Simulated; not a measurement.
Si$_{3}$Ge

Input file:

```
crystal:
  lattice:
    - [5.5427374341, 0.0, 0.0]
    - [0.0, -5.5427374341, 0.0]
    - [0.0, 0.0, -5.5427374341]
  atoms:
    - { symbol: Si, position: [0.25, 0.25, 0.25] }
    - { symbol: Ge, position: [0.75, 0.75, 0.25] }
    - { symbol: Si, position: [0.75, 0.25, 0.75] }
    - { symbol: Ge, position: [0.25, 0.75, 0.75] }
    - { symbol: Si, position: [0.0, 0.5, 0.5] }
    - { symbol: Si, position: [0.5, 0.0, 0.5] }
    - { symbol: Si, position: [0.5, 0.5, 0.0] }
    - { symbol: Si, position: [0.0, 1.0, 1.0] }
basis:
  ecutwfc: 420
kpoints:
  mp_grid: { grid: [6, 6, 6] }
hamiltonian:
  xc: pbe
scf:
  occupations: { method: gaussian, width: 0.1 }
output:
  forces: true
  stress: true
  eigenvalues: true
  write_density: true
  write_potential: true
  elf: true
  volumetric_format: npy
relax:
  adjacent_minimum: "off"
  f_tol: 0.015
  max_steps: 60
  cell: { stress_tol: 0.15 }
```

Launched as:

```sh
dft run input.yaml --threads 1 --pin off --max-ram 2560MiB --backend cpu --events-out ev --progress --plain --runs-dir out
```

The fields are those of the relaxed geometry.

Space group P-4m2; a cell that goes back to a database of computed crystals (as listed there, or changed since), not necessarily the ambient phase.

Method: DFT PBE, scalar-relativistic, plane waves, PAW.

Q: Predict the valence pseudo-density and electron localisation function between the atoms.

A: Si–Si (2.38 Å): ρ at the midpoint is about 0.55 e/Å³; the ELF peaks at about 0.95 between the atoms: localised, covalent bonding.
Si–Ge (2.42 Å): ρ is about 0.53 e/Å³ halfway; the ELF peaks at about 0.95 between the atoms, as expected for a shared electron pair.

Q: Metal or insulator at this level of theory?

A: It is gapped, with a Kohn–Sham gap of 0.38 eV at the computed k-points (the band edges may lie off the mesh, which would make the gap smaller).

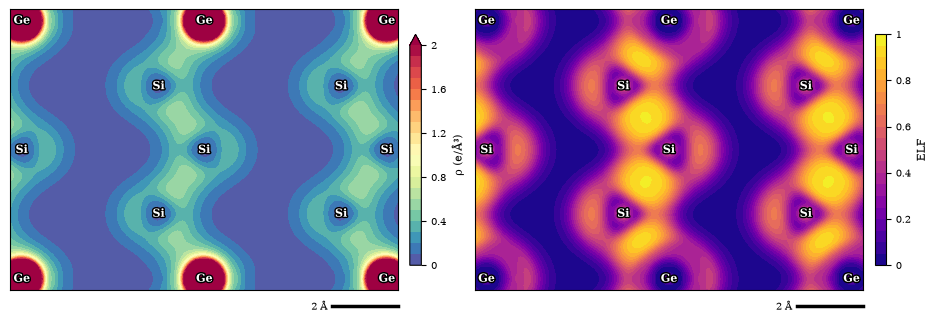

Computed valence pseudo-density and electron localisation function on the (11̄0) plane of the calculation cell, in this order. 

The density is the valence pseudo-density of a PAW calculation; it isn't the true density close to the nuclei.

Timing: the PBE cell relaxation behind this (8 atoms in its input) took 35 s of wall time on one thread of AMD EPYC 9R45 (Zen 5), with a peak memory of 0.53 GiB. The host was shared, and the program was a development build.
